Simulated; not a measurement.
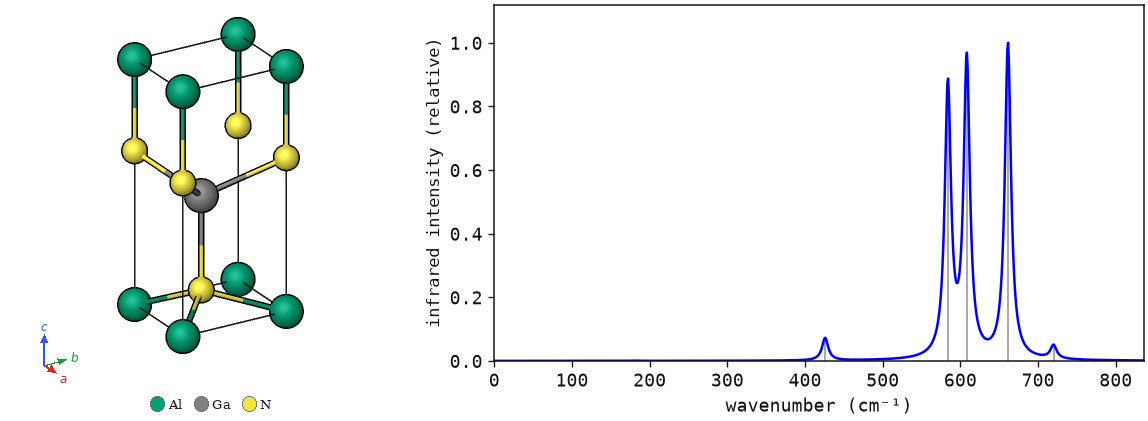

The picture above shows the infrared spectrum of the zone-centre phonons for AlGaN₂, space group P3m1 (No. 156). Lines are broadened by Lorentzians of 9.6 cm⁻¹ full width; the spectrum is scaled to its strongest line. These are zero-field (TO) frequencies; inactive modes don't show. The conventional cell is drawn beside the plot.

Structure:
```yaml
crystal:
  lattice:
    - [3.12178, 0.00000, 0.00000]
    - [-1.56089, 2.70354, 0.00000]
    - [0.00000, 0.00000, 5.05359]
  atoms:
    - { symbol: Al, position: [0.00000, 0.00000, 0.99969] }
    - { symbol: Ga, position: [0.66667, 0.33333, 0.49715] }
    - { symbol: N, position: [0.66667, 0.33333, 0.11243] }
    - { symbol: N, position: [0.00000, 0.00000, 0.62713] }
```

How it was computed, with an electronic-structure code: infrared-active and silent optical phonons at the zone centre of an insulator with atoms at rest in the given cell, intensity summed over the level, zero macroscopic field, imaginary frequencies are negative; PAW. Level: PBEsol, no spin polarisation.

wave cutoff 420 eV; k mesh 12×12×6; occupations fixed; pressure 5 GPa.

Question: Which are the strongest infrared lines?

Answer: The strongest infrared line is at 661.1 cm⁻¹, followed by 608.1 (94 % of it), 583.8 (86 % of it) and 425.8 (7 % of it).

The PBEsol phonon run behind this took 2.7 min on one thread of Intel Xeon 6975P-C (Granite Rapids), with a peak memory of 1.5 GiB. Command: `dft run input.yaml --threads 1 --pin off --max-ram 3072MiB --backend cpu --events-out ev --progress --plain --runs-dir out`. The host was shared with other jobs. The program was a development build.
